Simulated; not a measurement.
```
Gd Zr O
1.0
     4.25119    0.00000    5.21496
    -5.12821    5.21126    0.00738
    -5.12821   -5.21126    0.00738
Gd Zr O
1 7 16
Direct
  0.79022 0.01755 0.05077
  0.78958 0.51253 0.55415
  0.28914 0.55622 0.01264
  0.29231 0.05756 0.51164
  0.71115 0.94329 0.48307
  0.70398 0.44543 0.98572
  0.21086 0.48993 0.44614
  0.20669 0.98460 0.93996
  0.83790 0.94350 0.78808
  0.82968 0.44848 0.30248
  0.33955 0.80410 0.46497
  0.32497 0.30039 0.95879
  0.02530 0.38088 0.10945
  0.01674 0.85209 0.59074
  0.46880 0.89037 0.13979
  0.48410 0.40059 0.63671
  0.51776 0.60224 0.36208
  0.50174 0.11127 0.85355
  0.99486 0.14632 0.41409
  0.97592 0.63628 0.89047
  0.66005 0.68432 0.05004
  0.67430 0.19920 0.55248
  0.16867 0.54697 0.69905
  0.18572 0.04591 0.20314
```

Spin-polarised.

The calculation used an electronic-structure code, DFT PBEsol, scalar-relativistic, plane waves, PAW.

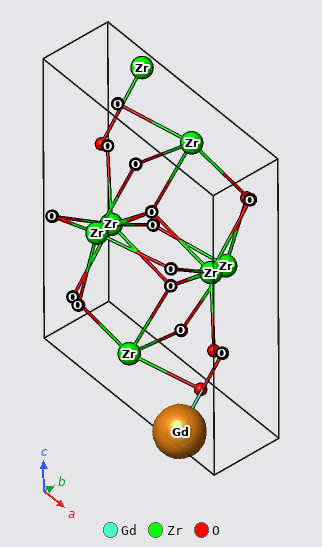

GdZr$_{7}$O$_{16}$ (cell charge −1, with a compensating background) (cell with a defect). Isosurface of the spin density at +1 e/Å³ (orange), seen slightly off an axis. Sticks mark near contacts.

Core electrons are frozen (PAW), and the valence fields are smoothed inside the atomic spheres.

Describe the spin distribution.

Answer. The largest spin moments sit on Gd: +6.7 μB in one cell of 24 atoms: a single local moment. The cell of the calculation (24 atoms) carries 7.0 μB of net spin moment.

Cost: the PBEsol relaxation behind this (24 atoms in its input) took 31 s of wall time on 8 threads of Arm Neoverse V2, with a peak memory of 1.6 GiB. Command: `dft run input.yaml --threads 8 --pin off --max-ram 16384MiB --backend cpu --events-out ev --progress --plain --runs-dir out`. The host was shared with other jobs. The program was a development build.
